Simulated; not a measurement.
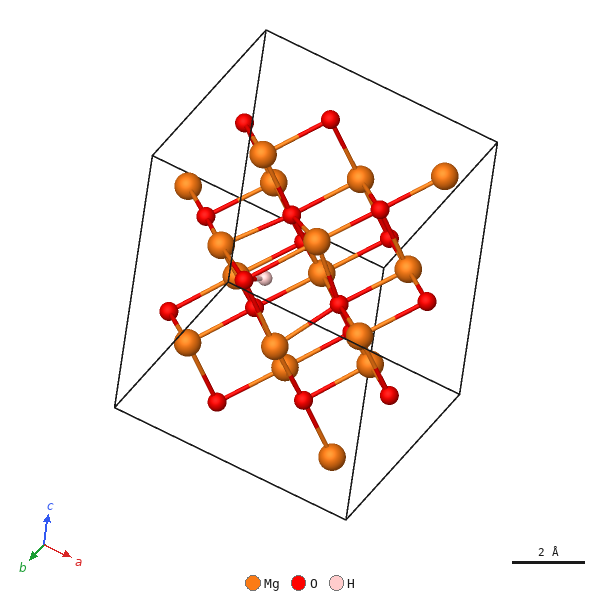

The image is a ball-and-stick drawing of a crystal, viewed from a general direction. The edges of the supercell are marked. The host is MgO, in a cell of 32 sites, and the cell carries a charge of +1.

> Identify the point defect.

An interstitial hydrogen atom. It is bonded to one O at about 1.0 Å.

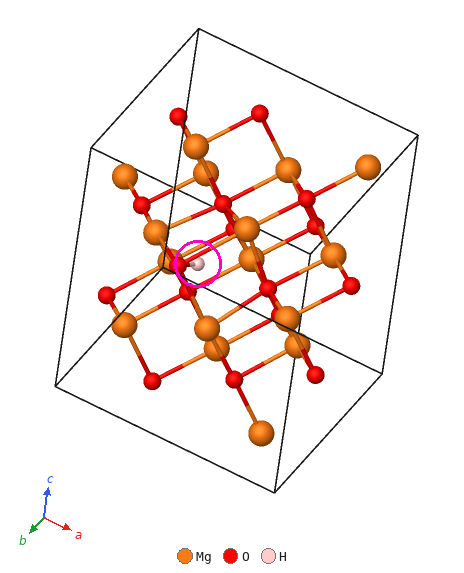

The same cell with a ring at the defect's site.

The atoms were relaxed in the host's cell with the program, DFT PBE, scalar-relativistic, plane waves, PAW.

The PBE relaxation behind this (33 atoms in its input) needed 1.7 min of wall time on 4 threads of virtual AMD Turin (Zen 5), with a peak memory of 1.2 GiB. The machine was shared, and the program was a development build.
